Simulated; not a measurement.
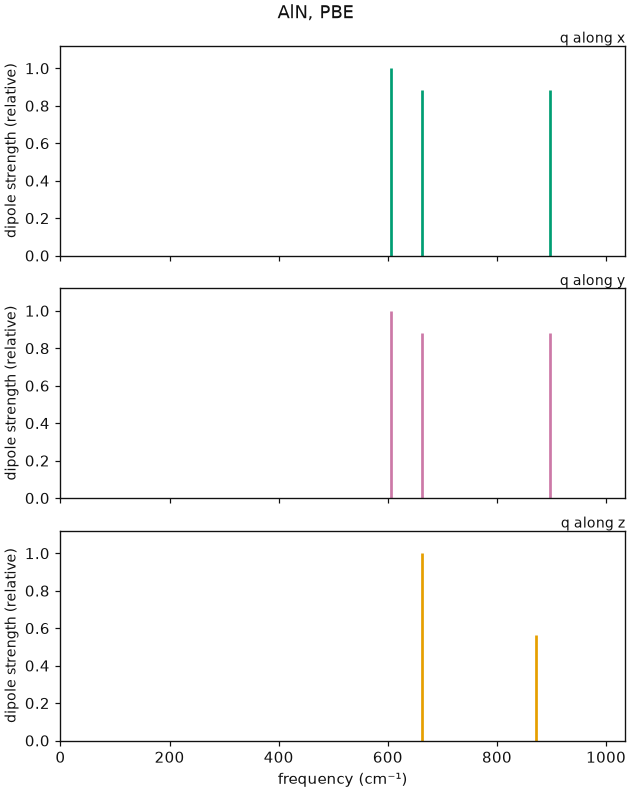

Computed with an electronic-structure code: optical phonons of an insulator on the approach to the zone centre along x, y and z with the field of polar modes, imaginary frequencies are negative, field response on a mesh refined by the program; plane waves with PAW datasets. Level: PBE, no spin polarisation.

```csv
setting,value
wave cutoff,420 eV
k mesh,12×12×6
occupations,fixed
pressure,3 GPa
```

The given structure:
```yaml
crystal:
  lattice:
    - [3.11552, 0.00000, 0.00000]
    - [-1.55776, 2.69812, 0.00000]
    - [0.00000, 0.00000, 4.98964]
  atoms:
    - { symbol: Al, position: [0.33333, 0.66667, 0.00159] }
    - { symbol: Al, position: [0.66667, 0.33333, 0.50159] }
    - { symbol: N, position: [0.33333, 0.66667, 0.38341] }
    - { symbol: N, position: [0.66667, 0.33333, 0.88341] }
```

**Figure.** Polar optical modes, transverse and longitudinal, for each direction of approach to the zone centre for AlN, space group P6_3mc (No. 186). Each panel is scaled to its strongest line.

Along x the polar lines lie at 606.1, 662.3, 896.8 cm⁻¹; along y the polar lines lie at 606.1, 662.3, 896.8 cm⁻¹; along z the polar lines lie at 662.3, 872.4 cm⁻¹ (lines above 2 % of the strongest).

Run time: the PBE phonon run behind this took 2.3 min of wall time on one thread of Intel Xeon Platinum 8259CL (Skylake/Cascade Lake), with a peak memory of 0.81 GiB. The command was `dft run input.yaml --threads 1 --pin off --max-ram 3072MiB --backend cpu --events-out ev --progress --plain --runs-dir out`. The host was shared with other jobs. The program was a development build.
